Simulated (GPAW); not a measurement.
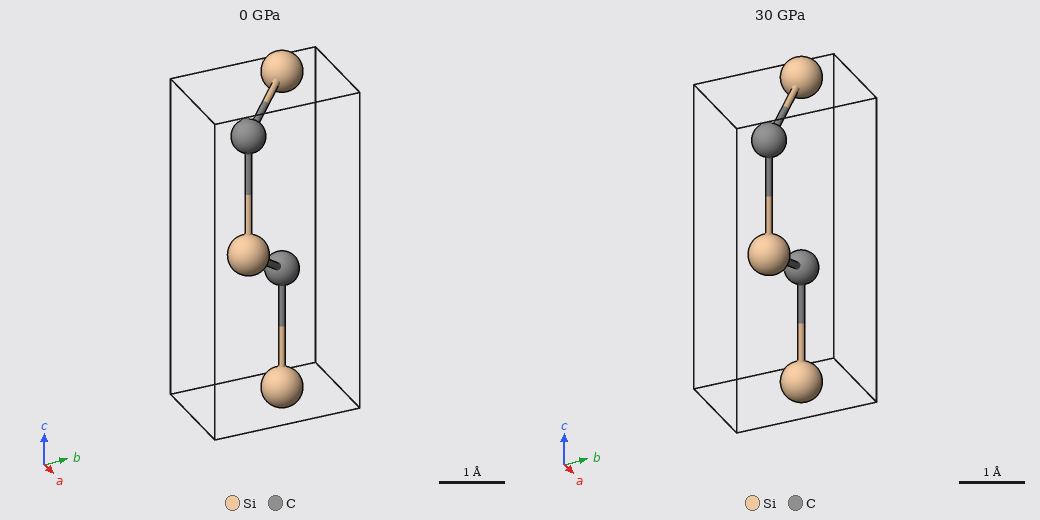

SiC, wurtzite, space group P6₃mc (No. 186), relaxed (cell and atoms) under a series of hydrostatic pressures; the conventional cell is drawn at the lowest and the highest, to one scale (sticks follow a distance rule). The start was a structure as deposited in the Crystallography Open Database.

Alike in all runs: GPAW 26.7.0; functional PBEsol; potentials PAW data sets generated in the run's folder for this functional; cutoff 800 eV; k mesh 7 × 7 × 4 on the run's cell of 4 atoms; occupations fermi-dirac, width 0.05 eV; no spin polarisation; no spin-orbit coupling.

| pressure (GPa) | volume (Å³/atom) | a (Å) | c (Å) |
| --- | --- | --- | --- |
| 0.0 | 10.394 | 3.082 | 5.054 |
| 2.0 | 10.304 | 3.073 | 5.040 |
| 4.9 | ? | ? | ? |
| 10.0 | 9.975 | 3.040 | 4.985 |
| 19.9 | 9.628 | 3.005 | 4.926 |
| 30.0 | 9.323 | 2.972 | 4.873 |

### What equation of state do the given rows imply, and what volume does it predict for the missing row?

The fit gives V0 = 10.40 Å³/atom, B0 = 223 GPa and B0′ = 3.9, which puts the volume at 4.9 GPa at 10.18 Å³/atom. The run gave volume 10.177 Å³/atom; a 3.060 Å; c 5.019 Å.

### Which axis yields most up to 30 GPa?

The axes shrink nearly alike: a −3.5 %, c −3.6 %, against −10.3 % in volume.

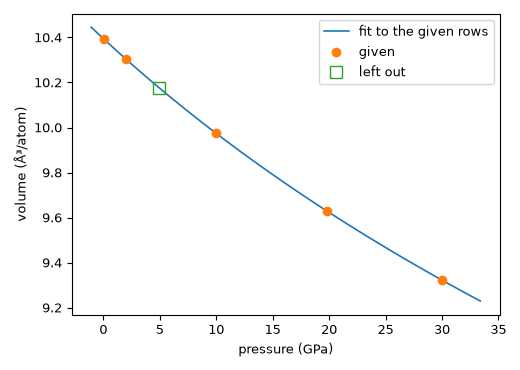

Volume against pressure, with the fit. The structure was kept in its own symmetry, so a change to another phase within this range wouldn't be seen. The gaps aren't listed, since this mesh can miss the band edges.

Caveat: the grids may change between steps.

Run times: 6 timed runs behind this (PBEsol cell relaxation; inputs of 4 atoms) needed 86 s to 1.9 min of wall time each (median 1.7 min), on one thread of Arm Neoverse V1. The hosts were shared with other jobs, which can slow a run.
